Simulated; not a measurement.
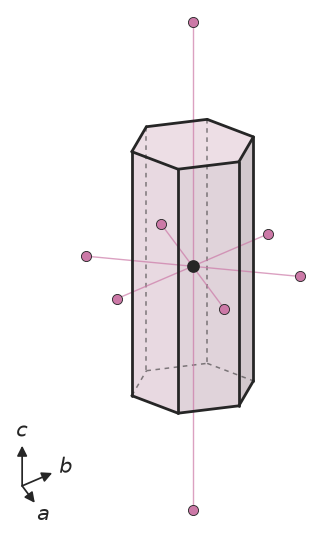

Crystal: In₃SbTe₂, the geometry relaxed with the program, DFT PBE, scalar-relativistic, plane waves, PAW. The Wigner–Seitz cell of the crystal's lattice, with lines to the lattice points that define its faces. The drawing is computed from the coordinates (standard cell, symmetry found to 0.002 Å).

a = 4.420 Å, b = 4.420 Å, c = 10.718 Å, α = 90.00°, β = 90.00°, γ = 120.00°; lattice centring P.

### Which of Fedorov's five parallelohedra is it?

A hexagonal prism: 8 faces (6 with 4 edges, 2 with 6 edges), 18 edges, 12 vertices. Its volume is that of the primitive cell, 181.4 Å³.

### Which lattice vectors do the faces bisect?

```csv
example,length (Å),faces,edges of each,area (Å²)
a + b,4.42,6,4,27.4
c,10.72,2,6,16.9
```

Run time: the PBE cell relaxation behind this (6 atoms in its input) took 2 min on one thread of Arm Neoverse V2. The host was shared, so the time is rough. The program was a development build.
